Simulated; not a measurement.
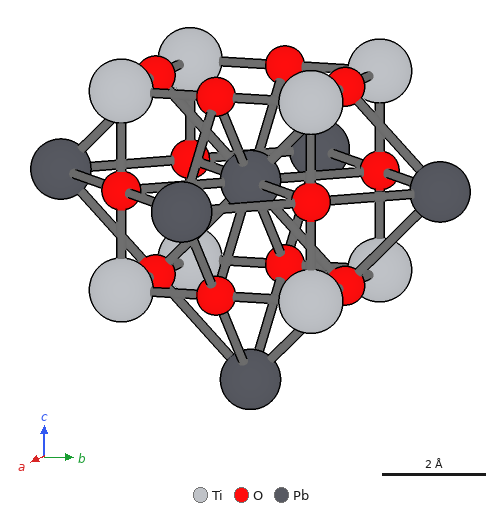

This is the input geometry for a relaxation of a slab of composition Ti4Pb3O11 (cut from the Pm-3m phase). The picture is a ball-and-stick view of the atoms within 4.2 Å of the atom that moves most (axes of the 2 × 2 repeat of the cell, outlined in the plane, without the vacuum (origin shifted)), seen slightly off an axis.

Case: (1 0 0) slab, atoms relaxed. The slab is the (1 0 0) face of TiPbO3.

Computed with DFT PBEsol, scalar-relativistic, plane waves, PAW.

Input
```yaml
crystal:
  lattice:
    - [3.9193288082, 0.0, 0.0]
    - [0.0, 3.9193288082, 0.0]
    - [0.0, 0.0, 26.7579864246]
  atoms:
    - { symbol: Ti, position: [0.5, 0.5, 0.2802901489] }
    - { symbol: O, position: [0.0, 0.5, 0.2802901489] }
    - { symbol: O, position: [0.5, 0.0, 0.2802901489] }
    - { symbol: Pb, position: [0.0, 0.0, 0.353526766] }
    - { symbol: O, position: [0.5, 0.5, 0.353526766] }
    - { symbol: Ti, position: [0.5, 0.5, 0.426763383] }
    - { symbol: O, position: [0.0, 0.5, 0.426763383] }
    - { symbol: O, position: [0.5, 0.0, 0.426763383] }
    - { symbol: Pb, position: [0.0, 0.0, 0.5] }
    - { symbol: O, position: [0.5, 0.5, 0.5] }
    - { symbol: Ti, position: [0.5, 0.5, 0.573236617] }
    - { symbol: O, position: [0.0, 0.5, 0.573236617] }
    - { symbol: O, position: [0.5, 0.0, 0.573236617] }
    - { symbol: Pb, position: [0.0, 0.0, 0.646473234] }
    - { symbol: O, position: [0.5, 0.5, 0.646473234] }
    - { symbol: Ti, position: [0.5, 0.5, 0.7197098511] }
    - { symbol: O, position: [0.0, 0.5, 0.7197098511] }
    - { symbol: O, position: [0.5, 0.0, 0.7197098511] }
basis:
  ecutwfc: 420
kpoints:
  mp_grid: { grid: [7, 7, 1] }
hamiltonian:
  xc: pbesol
scf:
  occupations: { method: gaussian, width: 0.05 }
output:
  forces: true
  eigenvalues: true
  write_density: true
  write_potential: true
  elf: true
  volumetric_format: npy
relax:
  adjacent_minimum: "off"
  f_tol: 0.02
  max_steps: 60
efield:
  axis: 3
  dipole_correction: true
  ramp_width: 0.04
```

Command:
```bash
dft run input.yaml --threads 2 --pin off --max-ram 5120MiB --backend cpu --events-out ev --progress --plain --runs-dir out
```

What does the optimiser find from here?

Answer. The largest moves, 0.20 Å, are those of Pb4 and Pb14. Pb14 goes along the normal (+c). By element the largest moves are Pb 0.20 Å, Ti 0.13 Å, O 0.03 Å. The cell stays as it was. Among the contacts that change: O15–Ti16 1.960 → 1.804 Å, O12–Pb14 2.771 → 2.924 Å, Pb14–O17 2.771 → 2.640 Å, Ti11–O15 1.960 → 2.026 Å. Among the angles between lasting bonds that change: Ti16–O18–Ti16 180.0° → 171.9°. Over 4 accepted moves (5 points after the start) the energy falls by 0.553 eV per cell of the calculation. The largest force component goes from 2.5 to 0.0015 eV/Å. The line search rejected the trial step at point 2 of the run, counted from 0. Cost: 3.8 min on 2 threads of Arm Neoverse V1, with other jobs on the host, peak memory 0.95 GiB.

The end point in the same view:

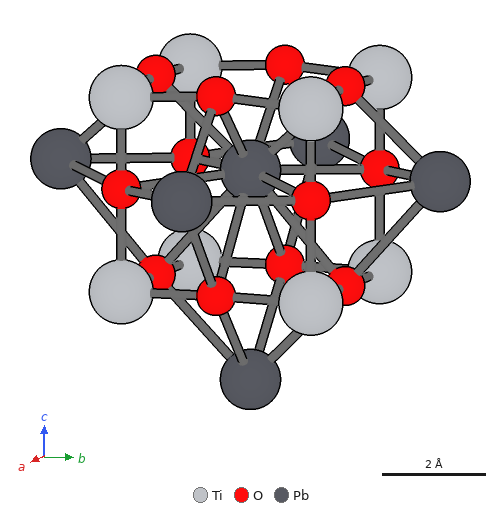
